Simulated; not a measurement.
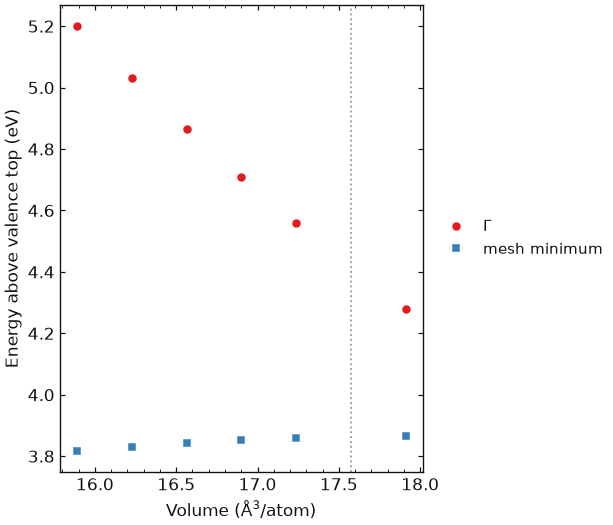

Lowest conduction level at Γ, counted from the valence-band top at Γ, and the lowest one over the whole k mesh (the mesh minimum, which lies off that point). One run is left out (dotted line).

System: rocksalt SrO, space group Fm-3m, 2 atoms in the primitive cell. The cell is scaled uniformly. Method: r2SCAN, all-electron LAPW, no spin polarisation, no spin-orbit coupling, 9×9×9 k mesh.

```
       volume  Γ (eV)  mesh minimum (eV)  pressure (GPa)
15.89 Å³/atom    5.20               3.82             8.6
16.23 Å³/atom    5.03               3.83             6.0
16.56 Å³/atom    4.87               3.84             3.6
16.90 Å³/atom    4.71               3.85             1.5
17.24 Å³/atom    4.56               3.86            −0.4
17.92 Å³/atom    4.28               3.87            −3.6
```

**Estimate the values at 17.58 Å³/atom.**

Fits through the other points against the logarithm of the volume give 4.42 eV at Γ and 3.86 eV at the mesh minimum (straight lines). The run itself gives 4.42 and 3.86 eV, within 0.01 eV of the estimates.

**What are the deformation potentials dE/d ln V?**

Straight lines against ln V have slopes of −7.7 eV at Γ and +0.4 eV at the mesh minimum.

LDA, GGA and most meta-GGA functionals understate gaps.

Wall time of the runs with 2 atoms in the input: r2SCAN single point (6 runs), 5.4 to 9.9 s each on one thread of AMD EPYC 7R13 (Zen 3); r2SCAN band structure, 11 s on one thread of Arm Neoverse V1. The times give a sense of scale, and aren't a controlled comparison. The hosts were shared, and the program was a development build.
